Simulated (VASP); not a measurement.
## Electronic structure of Zr (slab) in real space

```yaml
crystal:
  lattice:
    - [3.12329, 0.00000, 0.00000]
    - [0.00000, 3.12329, 0.00000]
    - [0.00000, 0.00000, 21.17391]
  atoms:
    - { symbol: Zr, position: [0.50000, 0.50000, 0.18891] }
    - { symbol: Zr, position: [0.00000, 0.00000, 0.28748] }
    - { symbol: Zr, position: [0.50000, 0.50000, 0.38604] }
```

These are results of Kohn-Sham DFT of a periodic cell, LDA, VASP PAW LDA potentials, recommended in VASP 6.6.1, not measurements.

Core electrons are frozen (PAW), and the valence fields are smoothed inside the atomic spheres.

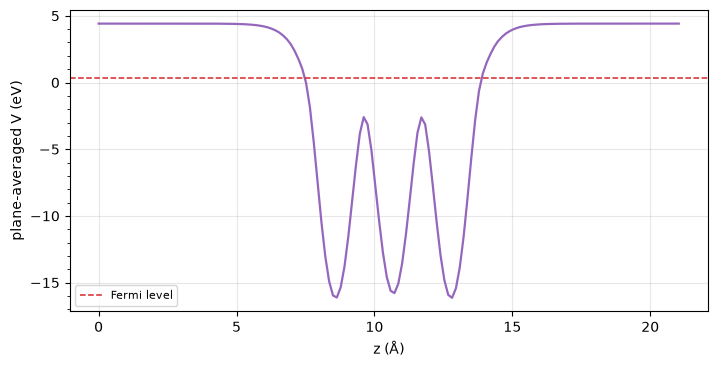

Figure 1. Plane average of the electrostatic potential energy of an electron across the slab.

### How far above the Fermi level of the calculation is the vacuum level?

4.1 eV.

### What are the slab's thickness and the vacuum gap?

The outermost nuclei are 4.2 Å apart, in 3 atomic planes; the rest of the cell's height, 17.0 Å, is vacuum.

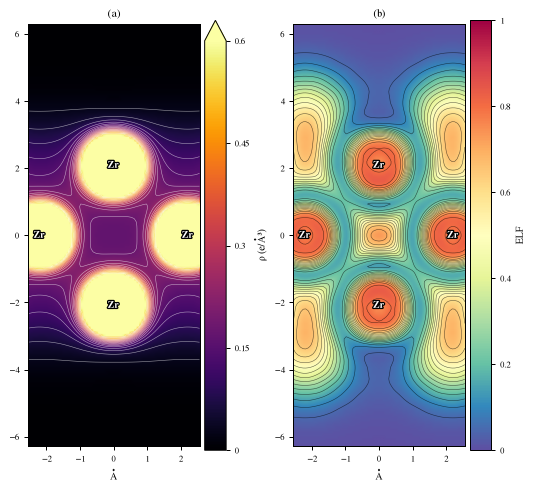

Figure 2. (a) valence pseudo-density; (b) ELF on the (110) plane of the calculation cell, a cut from vacuum to vacuum.

### Read the bonding off the picture.

The section cuts through Zr sites. Zr–Zr (3.04 Å): ρ at the midpoint is about 0.21 e/Å³; the ELF is about 0.20 at the midpoint: no localised pair shows between them. The density dies away to nearly zero in the vacuum. The features right at Zr lie inside the PAW spheres, where the map follows smoothed inner orbitals and isn't to be read closely.

Timing: the LDA single point behind this (3 atoms in its input) took 93 s of wall time on one MPI rank of Intel Xeon Platinum 8488C (Sapphire Rapids). Launch command: `mpirun -np 1 vasp_std > vasp.out`. The host was shared, so the time is rough.
